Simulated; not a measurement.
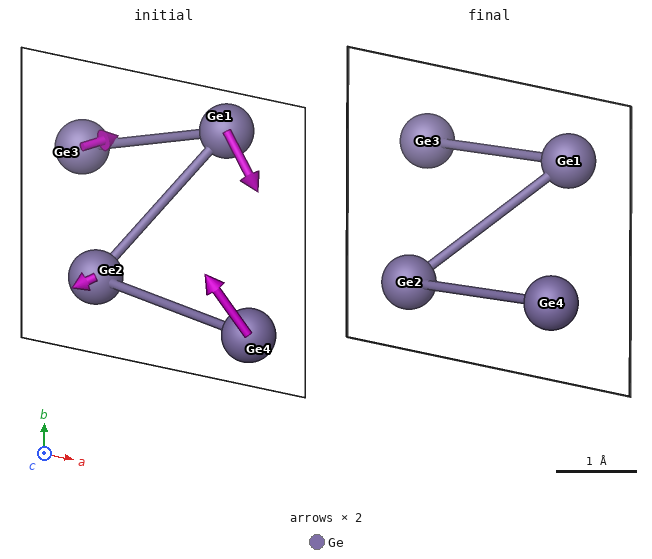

The structure of solid Ge (set up in P1) before (left) and after (right) a relaxation, at one scale. The purple arrows give the displacements (the part carried along by the change of the cell is left out), 2 times their true length.

Style: ball-and-stick. Shown: the cell of the calculation, reduced to other axes, along the c axis. Lengths and directions refer to the drawn axes.

Case: all atoms moved at random, sigma 0.25 Å for each component; relaxed back.

Computed with DFT PBEsol, scalar-relativistic, plane waves, PAW. Set-up: plane-wave cutoff 420 eV; k-point mesh 10 × 10 × 10; occupations gaussian; smearing width 0.15 eV; no spin polarisation; cell and atoms relaxed; force threshold 0.01 eV/Å; at most 80 steps.

Q: What changed between the two?

A: The run was cut off at its time limit before the relaxation converged, so the last structure is only a point on the way. The atom that moves furthest relative to the cell is Ge4 (0.48 Å roughly along [−1 1 0]). The drawn cell changes as follows: a 3.867 → 3.864 Å (−0.1 %), b 3.867 → 3.866 Å (0.0 %), c 5.585 → 5.584 Å (0.0 %), α 108.4° → 108.2°, β 108.4° → 108.8°, γ 95.0° → 94.7°; the volume changes by −0.1 %. Near-neighbour distances that change, for instance: Ge3–Ge4 3.197 → 2.602 Å, Ge3–Ge4 (another image) 2.547 → 3.090 Å, Ge1–Ge4 3.562 → 3.051 Å, Ge1–Ge2 2.490 → 2.957 Å. Among the angles between lasting bonds that change: Ge1–Ge4–Ge2 138.5° → 111.0°, Ge3–Ge1–Ge4 140.3° → 117.2°, Ge2–Ge1–Ge4 81.7° → 62.7°. Within 0.06 Å the space group is P1 at the start and C2/m at the end; at a tighter tolerance it can be lower. The energy falls by 0.988 eV per cell of the calculation in 6 accepted moves (8 points after the start). The largest force component goes from 2.8 to 0.03 eV/Å. Pressure: 9.41 GPa at the start and 0.07 GPa at the end. The line search rejected the trial steps at points 4, 7 of the run, counted from 0. Cost: 13 min on 2 threads of Intel(R) Xeon(R) Platinum 8259CL CPU @ 2.50GHz (Skylake/Cascade Lake), on a shared host, peak memory 1.2 GiB.
